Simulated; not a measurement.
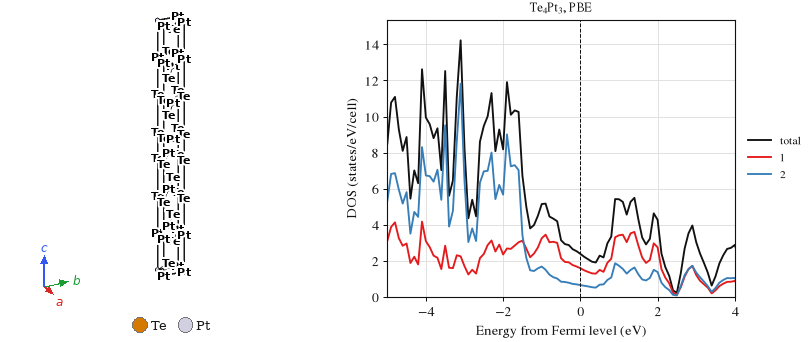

Density of states, beside the structure. Energies are counted from the Fermi level. The partial curves are projected on Löwdin-orthogonalised atomic shells.

System: Te₄Pt₃, space group R-3m (No. 166), 7 atoms in the cell.

Computed with an electronic-structure code: DFT PBE, scalar-relativistic, plane waves, PAW, no spin polarisation, 12×12×12 k mesh, Gaussian smearing of 0.1 eV.

The numbered curves are projections. Which is which? The candidates: Pt, Te.

Answer. 1 is Te; 2 is Pt.

What is the density of states at the Fermi level?

Answer. It is a metal. The density of states at the Fermi level is about 2.4 per eV and cell (mean within 0.25 eV), or 0.34 per atom.

Spin-orbit coupling is left out, which matters for Pt.

The PBE single point behind this (7 atoms in its input) took 7.3 min (wall time) on one thread of Intel Xeon Platinum 8259CL (Skylake/Cascade Lake), with a peak memory of 2 GiB. The host was shared, and the program was a development build.
